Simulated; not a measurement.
## Single-point calculation, with input and output: Ru (charge +0.5)

The run: single-point calculation of Ru (2 atoms in the cell, total charge +0.5). Method and program: DFT, PBE, plane waves, PAW, no spin polarisation.

The structure derives from a Materials Project entry. Some settings of this run were made unusual or wrong on purpose. Figures and captions count atoms from 1; the log counts them from 0 in places.

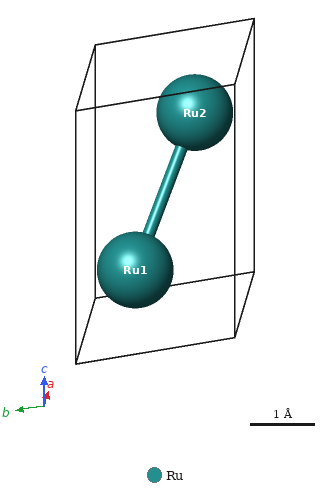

*The input geometry (ball-and-stick view of the cell of the calculation, seen at an oblique angle; atoms are numbered from 1 in the order of the input).*

Near neighbours in the crystal (not all of them lie inside the picture): Ru has 12 Ru at 2.65 to 2.71 Å.

**Input**
```yaml
crystal:
  lattice:
    - [2.7111349566, 0.0, 0.0]
    - [-1.3555674783, 2.3479117455, 0.0]
    - [0.0, 0.0, 4.2845351736]
  atoms:
    - { symbol: Ru, position: [0.3333333333, 0.6666666667, 0.25] }
    - { symbol: Ru, position: [0.6666666667, 0.3333333333, 0.75] }
basis:
  ecutwfc: 420
kpoints:
  mp_grid: { grid: [18, 18, 10] }
hamiltonian:
  xc: pbe
scf:
  occupations: { method: gaussian, width: 0.1 }
  max_iter: 60
output:
  forces: true
  eigenvalues: true
  stress: true
total_charge: 0.5
```

Run on 1 thread of Intel Xeon (Sapphire Rapids), 64 GiB of memory available, shared host.

Command:
```bash
dft run input.yaml --threads 1 --pin off --max-ram 2560MiB --backend cpu --events-out ev --progress --plain --runs-dir out
```

**What the program printed**
```
Engine: dft, x86_64-unknown-linux-gnu
Pseudopotentials: kind: paw
Pseudopotential: Ru, paw, valence charge 16, recommended cutoff 420 eV (normal), Ru.paw
Functional definition: PBE
  parameter kappa = 0.804
  parameter beta = 0.06672455060314922
  exchange = pbe_x(kappa = kappa, mu = beta*pi^2/3)
  correlation = pbe_c(beta = beta)
Crystal: 2 atoms, lattice volume = 27.273 Å³
Basis set: ecut = 420 eV, 537 PW (Γ), exchange–correlation on 40×40×60 points (8 copies of the dense FFT grid, shifted against one another)
Bands: 20, of which v1, the nominal top of the filled ones, is band 16 counted from 1 (15 counted from 0)
Symmetry: 24 space group operations
Space group: P63/mmc (ITA 194), of the structure as read, at distance tolerance 3.0e-5 Å
k-points: 222 of 3240
Non-local potential: Ru, projectors of the file, l = 0: 3, l = 1: 2, l = 2: 2, l = 3: 1
PAW form: soft (Blöchl's): semilocal exchange-correlation on the pseudo side does not see the compensation charge
PAW one-centre angular grid: Ru, 590 points (default); XC on 64 Gauss nodes
Initial density: superposition of atomic densities (neutral atoms scaled as one to the charged cell's electrons: chi_scale 0, normalization atom), corrected by the library's trained network
Initial wavefunctions: pseudopotential atomic-orbital guess
Functional: x = pbe(κ = 0.804, μ = 0.2195149727645171), c = pbe(β = 0.06672455060314922)
SCF iter   1: F=—  HF=-11769.197766 eV  |F-HF|=—  |Δ(HF+E_count)|=         —  Δρ=5.40e-2  dr2=6.86e-1  ethr=1.77e-3  ⟨swp⟩=4.9  Hψ=17145  notcnv=0
preconditioner: auto → none  [metal: Δε(μ)=0.018 eV  Ē_g=5.540 eV  σ=0.100 eV  W_gap=0.10  n_scr=8 (ndim 8)  ℏωp=28.0 eV  f_vac=0.000  D(μ)=2.22/eV (n_scr^D=22)  sad-step TF]
SCF iter   2: F=—  HF=-11769.014227 eV  |F-HF|=—  |Δ(HF+E_count)|=   1.84e-1  Δρ=2.28e-2  dr2=1.30e-1  ethr=1.77e-3  ⟨swp⟩=2.8  Hψ=8368  notcnv=0  defer=64
SCF iter   3: F=—  HF=-11768.984535 eV  |F-HF|=—  |Δ(HF+E_count)|=   2.97e-2  Δρ=2.10e-3  dr2=4.53e-4  ethr=4.12e-4  ⟨swp⟩=2.5  Hψ=8655  notcnv=0  defer=64
SCF iter   4: F=—  HF=-11768.985801 eV  |F-HF|=—  |Δ(HF+E_count)|=   1.27e-3  Δρ=3.17e-4  dr2=1.52e-5  ethr=1.44e-6  ⟨swp⟩=2.1  Hψ=6945  notcnv=0  defer=64
SCF iter   5: F=—  HF=-11768.985771 eV  |F-HF|=—  |Δ(HF+E_count)|=   2.97e-5  Δρ=4.01e-5  dr2=3.42e-7  ethr=4.81e-8  ⟨swp⟩=2.2  Hψ=7460  notcnv=0  defer=64
SCF iter   6: F=-11768.985771 eV  HF=-11768.985771 eV  |F-HF|=2.35e-9  |Δ(HF+E_count)|=   9.13e-8  Δρ=5.02e-6  dr2=3.34e-9  ethr=3.17e-10  ⟨swp⟩=5.9  Hψ=17246  notcnv=0
SCF 1 converged in 6 iterations: F = -11768.985771 eV  dr2 = 3.34e-9
  greatest PAW one-centre occupation: 0.997 electrons in one spin orbital (limit 2), on the Ru atom at site 1 (counted from 0), in its partial waves of l = 0
SCF converged after 6 iterations
Free energy (F): -11768.985771 eV
Harris-Foulkes:  -11768.985771 eV  (|F-HF|=2.35e-9)
Internal energy: -11768.977011 eV  (E = F + TS)
E sigma→0 (E₀):  -11768.981391 eV
Entropy (-TS):   -0.008761 eV (-4.380 meV/atom)
Fermi energy:    23.039305 eV
--- Per-component energies (eV) ---
  E_band       = -125.482090
  E_kinetic    = 1013.671367
  E_local      = -2516.784656  (includes V_loc(G=0)·N_el)
  E_nonlocal   = 678.906387
  E_hartree    = 804.032893
  E_xc         = -375.025092
  E_vxc        = -470.470180  (∫ρ·V_xc dr)
  E_paw        = -6918.146175  (= ΣΔE_a)
  E_vpaw       = -438.871729  (= ΣTr[D̂ρ^β])
  E_aug_tail   = -0.000383  (compensation charges beyond the density's cutoff)
  E_ewald      = -4455.631352
  E_smearing   = -0.008761  (= −TS)
  E_closure    = -0.000000  (closes the sum)
  E_deformation_potential = 15.412734  (in the stress; not in F)
  Σ components = -11768.985771   (vs F -11768.985771, Δ=0.00e0)
--- Forces (eV/Å), atoms counted from 1 ---
  atom   1  Ru    -0.00000000     0.00000000     0.00000000
  atom   2  Ru     0.00000000    -0.00000000    -0.00000000
  max |Σ_I F_I| component: 4.63e-18 eV/Å
--- Stress (GPa, compression-positive) ---
       10.262871       0.000000      -0.000000
        0.000000      10.262871      -0.000000
       -0.000000      -0.000000       8.302442
  P = ⅓ Tr σ = 9.6094 GPa (96.094 kbar)
--- Band table (eV; the first three rows and the last of 222) ---
  k-point 0: bands = ["-49.9958", "-49.7970", "-20.4290", "-19.5385", "-19.5385", "-19.3723", "-19.3723", "-19.3195", "15.6187", "17.2646", "20.7487", "20.7487", "20.9319", "21.4090", "21.4090", "21.9135", "21.9135", "24.4465", "24.4465", "24.8715"]
  k-point 1: bands = ["-49.9910", "-49.8019", "-20.4031", "-19.5345", "-19.5345", "-19.3764", "-19.3764", "-19.3480", "15.7304", "17.3034", "20.6796", "20.6796", "20.8776", "21.3439", "21.3439", "22.0688", "22.0688", "24.4520", "24.4520", "24.4812"]
  k-point 2: bands = ["-49.9770", "-49.8162", "-20.3273", "-19.5228", "-19.5228", "-19.4302", "-19.3883", "-19.3883", "16.0523", "17.4088", "20.5588", "20.5588", "20.7338", "21.1742", "21.1742", "22.4398", "22.4398", "23.5366", "24.4403", "24.4403"]
  k-point 221: bands = ["-49.7823", "-49.7823", "-20.2023", "-20.2023", "-19.9504", "-19.9504", "-19.5147", "-19.5147", "18.7226", "18.7226", "19.3389", "19.3389", "20.6741", "20.6741", "22.1382", "22.1382", "24.4871", "24.4871", "31.8219", "31.8219"]
```

**What the run reported**

| quantity | value |
| --- | --- |
| outcome | converged |
| space group (tolerance 0.01 Å) | P6₃/mmc (194) |
| electrons treated | 31.500 |
| free energy | −11768.9858 eV |
| Fermi energy | 23.039 eV |
| gap on the k-point mesh | none (metallic) |
| pressure | 9.61 GPa |
| largest force (length of the vector) | under 0.001 eV/Å |
| wall time | 3.9 s |
| peak memory | 0.43 GiB |

This input holds a deliberate fault: a charge that the system can't hold (`total_charge`). So large a charge makes the cell unphysical, and its energy depends on the uniform background. The run converged all the same; its numbers are those of the faulty input and shouldn't be used.
